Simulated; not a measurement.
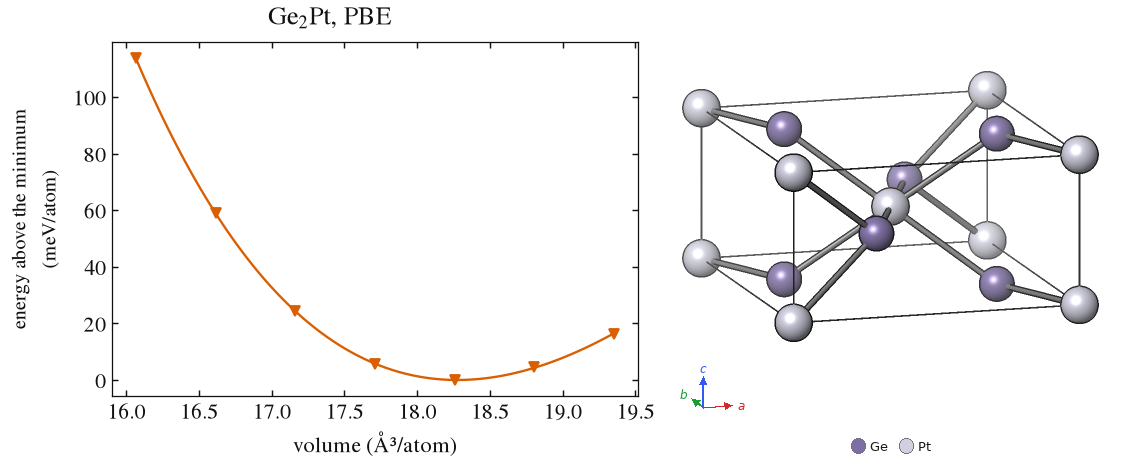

Plotted: energy above the minimum against volume for Ge₂Pt, space group Pnnm (No. 58). The conventional cell is drawn beside the plot.

Cell as given: a = 5.825 Å, b = 6.273 Å, c = 2.998 Å, α = 90.00°, β = 90.00°, γ = 90.00°; 6 atoms.

Calculation: third-order Birch-Murnaghan fit to density functional energies at scaled volumes of the given relaxed cell, shape and atoms relaxed at each volume (as far as symmetry leaves them free); energies count from the fitted minimum; plane waves with PAW datasets, Γ-centred k mesh. Level: PBE, no spin polarisation.

- wave cutoff: 420 eV
- k mesh: 6×6×12
- occupations: Gaussian
- smearing width: 0.1 eV

Q: What equilibrium volume and bulk modulus follow from the curve?

A: A third-order Birch–Murnaghan fit gives V0 = 18.28 Å³/atom, B0 = 97.2 GPa.

Q: Is there a gap?

A: No, the levels on the k mesh show a metal at every point.

The computed values:

| volume (Å³/atom) | energy above the minimum (meV/atom) |
| --- | --- |
| 16.067 | 113.7 |
| 16.615 | 59.1 |
| 17.162 | 24.3 |
| 17.710 | 5.7 |
| 18.258 | 0.0 |
| 18.806 | 4.5 |
| 19.353 | 16.4 |

Wall times with 6 atoms in the input, where recorded: PBE cell relaxation, 78 s on one thread of AMD EPYC 9R45 (Zen 5); PBE fixed-volume relaxation (6 runs), 2.9 to 4.9 min each on one thread of Intel Xeon at 2.7 GHz. The times give a sense of scale, and aren't a controlled comparison. The hosts were shared, and the program was a development build.
